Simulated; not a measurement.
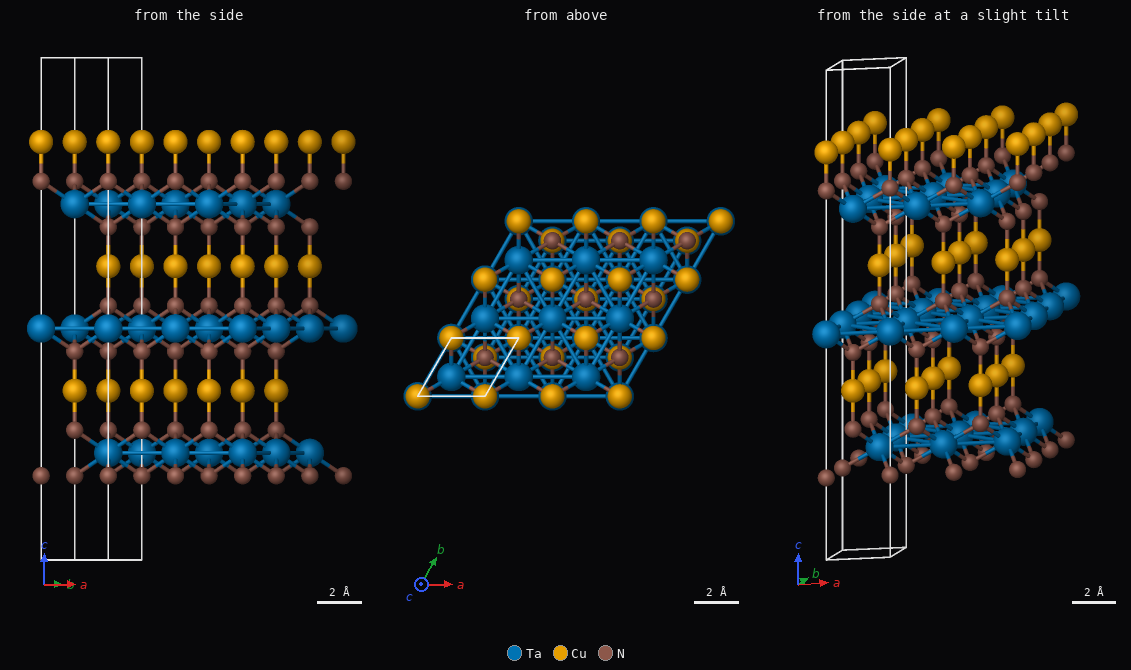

A ball-and-stick picture of a periodic slab, seen from the side, from above and from the side at a slight tilt. The surface normal points up in side views; the box is the simulation cell. 3×3 cells are drawn in the plane, with atoms at the edges repeated.

The cell holds 3 Ta, 3 Cu, 6 N.

> What is exposed at the top and at the bottom?

The top face ends in Cu, the bottom face in N. The faces differ, so the slab can carry a dipole.

> How far does the slab extend along the normal?

About 16 Å from the lowest to the highest atom, with about 8 Å of vacuum to the next image.

> Give the sequence of planes from the top.

Twelve planes: Cu / N / Ta / N / Cu / N / Ta / N / Cu / N / Ta / N.

Starting structure: a measured structure from the Crystallography Open Database. The crystal was then opened or pressed together across a cut. It went into a calculation with the program.

At this level of theory the run's own cell isn't at rest (forces up to 2.5 eV/Å), so its distances can differ from those at equilibrium, the more so the softer the solid.

Timing: the PBEsol single point behind this (12 atoms in its input) took 51 s on 2 threads of Arm Neoverse V1, with a peak memory of 0.74 GiB. Launch command: `dft run input.yaml --threads 2 --pin off --max-ram 5120MiB --backend cpu --events-out ev --progress --plain --runs-dir out`. The host was shared with other jobs. The program was a development build.
